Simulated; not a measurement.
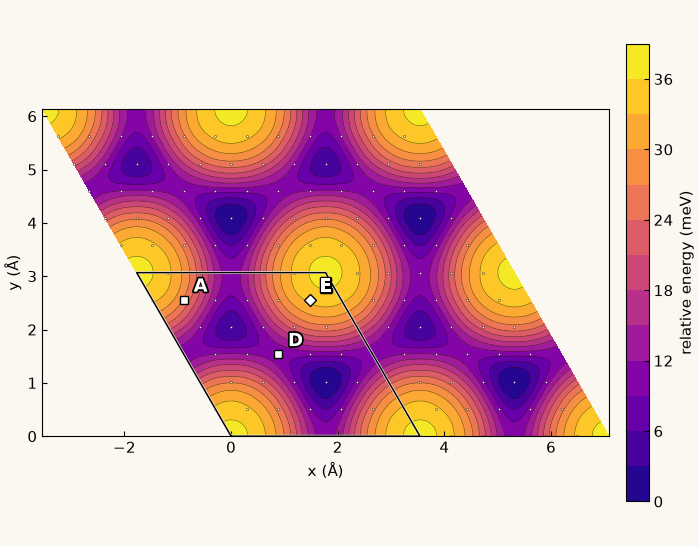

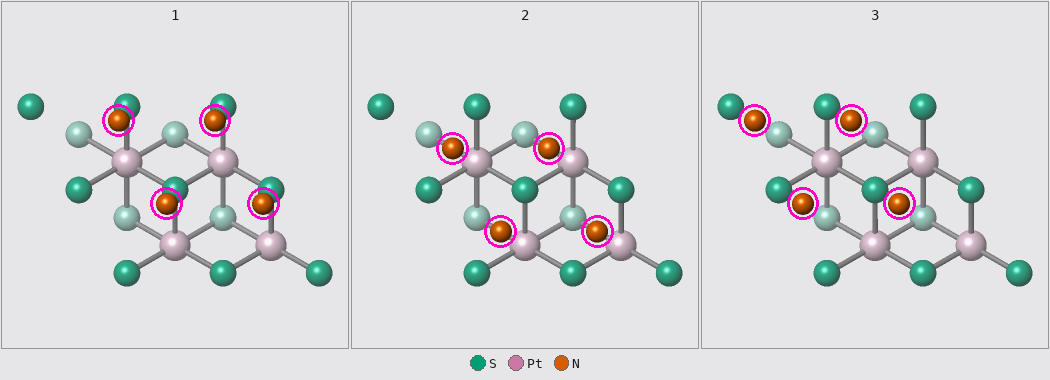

N₂ on a two-dimensional sheet of PtS₂ (1T type) (3 atoms of substrate and one adsorbate in a 1 × 1 cell). N2 is moved over the surface cell; relaxed at each place: the height of the adsorbate's atoms and the top layer of the substrate; the origin of the map has the adsorbate above S3. Places are given modulo a cell vector. The map is drawn in real space over the plane of the surface. The scan uses a 6 × 6 grid; 10 points were computed and 26 follow by symmetry. Energies are in meV, from the lowest grid point. With one adsorbate in each 1 × 1 cell, its nearest image is 3.5 Å away, so neighbouring adsorbates interact. The calculation used DFT PBE+D3(BJ), scalar-relativistic, plane waves, PAW. Settings: cutoff 420 eV, k-mesh 9×9×1, gaussian smearing 0.05 eV, no spin polarisation.

The picture shows filled contours, dots at the grid points, the outline of one cell of the 2 × 2 shown, lettered points. Between grid points the surface is interpolated. The numbered pictures are the structures at these points, in random order. Rings mark the moved atoms.

Which structure belongs to which point?

Answer. A is structure 3: (1/6, 5/6) of the cell vectors, 26.5 meV; D is structure 2: a bridge site between two S atoms, (3/6, 3/6) of the cell vectors, 10.5 meV; E is structure 1: (5/6, 5/6) of the cell vectors, 33.6 meV.

Run time: the run behind this (5 atoms in its input) took 26 min (wall time) on one thread of Intel Xeon Platinum 8375C (Ice Lake). Launch command: `dft run input.yaml --threads 1 --pin off --max-ram 3072MiB --backend cpu --events-out ev --progress --plain --runs-dir out`. The host was shared with other jobs. The program was a development build.
